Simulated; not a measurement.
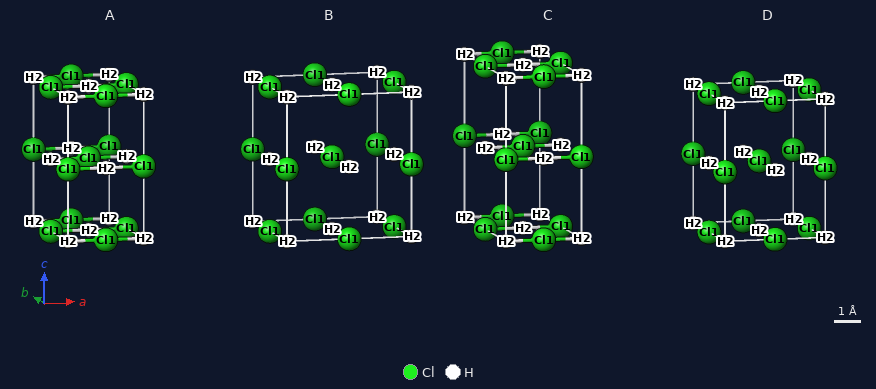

4 geometries from one relaxation of crystalline HCl (set up in Fmmm), in shuffled order. A ball-and-stick model of the conventional cell (4 times the calculation's cell), seen slightly off an axis. Lengths and directions refer to the drawn axes.

The run lets cell and atoms move.

The calculation used Kohn-Sham DFT of a periodic cell, r2SCAN, built-in PAW. Settings: plane-wave cutoff 500 eV; k-point mesh 9 × 9 × 9; occupations fermi-dirac; smearing width 0.05 eV; target pressure 2 GPa; no spin polarisation; cell and atoms relaxed; force threshold 0.01 eV/Å; at most 40 steps.

**Order the frames from highest to lowest energy.**

B, D, A, C. They are steps 0, 4, 8, 16, at +2.607 eV per cell of the calculation, +1.527 eV per cell of the calculation, +0.361 eV per cell of the calculation relative to the last. The energy falls by 2.607 eV per cell of the calculation in 14 accepted moves (16 points after the start). With the target pressure of 2 GPa, the enthalpy E + pV changes by −2.691 eV per cell of the calculation. All forces vanish by symmetry, so only the cell relaxes. The pressure goes from −10.42 to 2.02 GPa. At 2 points the geometry stayed and the basis and grid were re-selected for the new cell (energy shift of 2.1 meV per cell of the calculation at most each time). No atom moves by more than 0.005 Å relative to the cell. Cell: a 5.030 → 3.048 Å (−39.4 %), b 5.350 → 6.450 Å (+20.6 %), c 5.710 → 6.454 Å (+13.0 %). Volume −17.4 %. Near-neighbour distances that change, for instance: Cl1–H2 2.515 → 1.524 Å. New near contacts form, among them: Cl1–H2 (2.52 → 1.52 Å). The space group (tolerance 0.01 Å) goes from Fmmm (No. 69) to I4/mmm (No. 139).

Run time: the r2SCAN cell relaxation behind this (2 atoms in its input) needed 63 s on 2 threads of Arm Neoverse V1, with a peak memory of 0.46 GiB. Command: `dft run input.yaml --threads 2 --pin off --max-ram 5632MiB --backend cpu --events-out ev --progress --plain --runs-dir out`. The host was shared, and the program was a development build.
